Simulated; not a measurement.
The calculation's input:

```
crystal:
  lattice:
    - [3.8240007095, 0.0, 0.0]
    - [0.0, 3.8240007095, 0.0]
    - [0.0, 0.0, 17.140957521]
  atoms:
    - { symbol: Al, position: [0.5, 0.0, 0.4375484853] }
    - { symbol: Al, position: [0.0, 0.5, 0.4375484853] }
    - { symbol: Ti, position: [0.5, 0.5, 0.5624515147] }
    - { symbol: Al, position: [0.0, 0.0, 0.5624515147] }
basis:
  ecutwfc: 500
kpoints:
  mp_grid: { grid: [9, 9, 1] }
hamiltonian:
  xc: r2scan
scf:
  occupations: { method: gaussian, width: 0.1 }
output:
  forces: true
  stress: true
  eigenvalues: true
  write_density: true
  write_potential: true
  elf: true
  volumetric_format: npy
efield:
  axis: 3
  dipole_correction: true
  ramp_width: 0.04
```

Command:

```sh
dft run input.yaml --threads 1 --pin off --max-ram 2560MiB --backend cpu --events-out ev --progress --plain --runs-dir out
```

Changed on purpose from its base cell (repeats removed: 2); not relaxed (largest force 1.1 eV/Å); computed without spin polarisation.

The calculation used DFT r2SCAN, scalar-relativistic, plane waves, PAW.

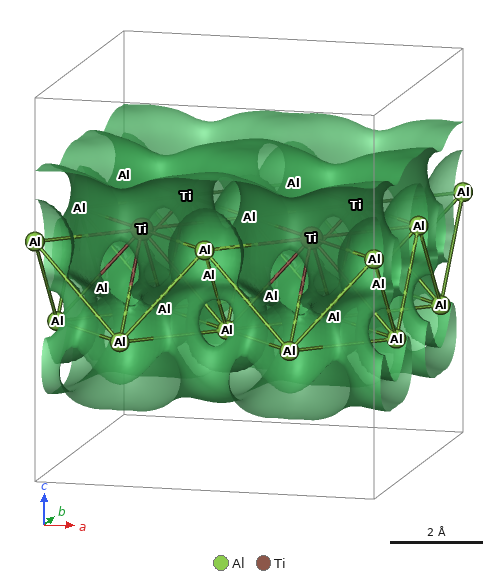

TiAl₃ (slab). Isosurface of the ELF at 0.6 (green), seen slightly off an axis. Core shells and regions of very low density are left out. Sticks mark near contacts.

Core electrons are frozen (PAW), and the valence fields are smoothed inside the atomic spheres.

### What do the ELF domains correspond to?

The surface consists of sheets that run through the cell in two directions, counted in one cell of 4 atoms. Counts are for one cell; the picture repeats the cell along the surface.

Values along some short contacts:
Al–Al (2.70 Å): the ELF peaks at about 0.80 between the atoms. Ti–Al (2.70 Å): the ELF is about 0.40 at the midpoint.

### Does the calculation make it a metal, or give it a gap?

It is metallic or semimetallic at this level of theory: no gap opens.

The r2SCAN single point behind this (4 atoms in its input) took 27 s of wall time on one thread of AMD EPYC 7R43 (Zen 3), with a peak memory of 0.88 GiB. The host was shared, so the time is rough. The program was a development build.
